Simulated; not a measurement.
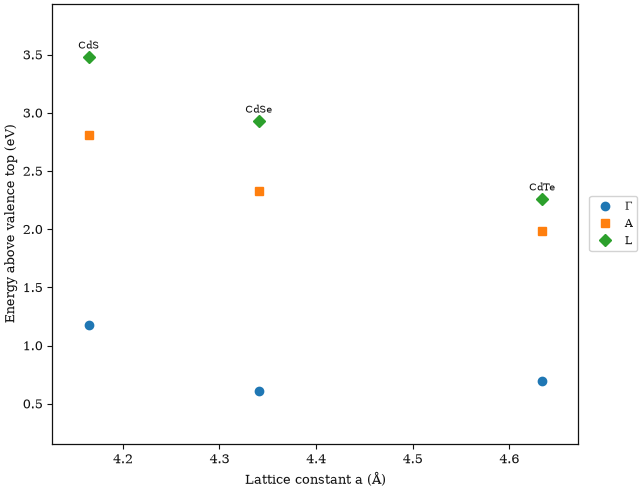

Lowest conduction level at each named k point, counted from the valence-band top at Γ, for three wurtzite crystals against the lattice constant, each in a cell relaxed with r2SCAN. All by the program with PBE, without spin-orbit coupling, no moments; potentials: built-in PAW set.

**How does the value at Γ change from S to Te?**

CdS 1.17, CdSe 0.61 and CdTe 0.70 eV: it doesn't move in one direction down the group.

**With the valence top at Γ, which of these have their lowest conduction level there too?**

CdS, CdSe and CdTe (direct among these points).

```
compound  a (Å)   k mesh  Γ (eV)  A (eV)  L (eV)
     CdS  4.165  12×12×4    1.17    2.81    3.48
    CdSe  4.341  12×12×4    0.61    2.32    2.93
    CdTe  4.634    6×6×4    0.70    1.98    2.26
```

LDA, GGA and most meta-GGA functionals understate gaps. Spin-orbit coupling is left out, which matters for Te and Se. The usual form of CdTe is zincblende.

Cost: 3 timed runs behind this (inputs of 4 atoms) took 3.1 to 44 s of wall time each, on 2 to 4 threads of AMD EPYC 7R43 (Zen 3) or Intel Xeon at 2.5 GHz (Skylake/Cascade Lake), where recorded. Some hosts were shared with other jobs. The program was a development build.
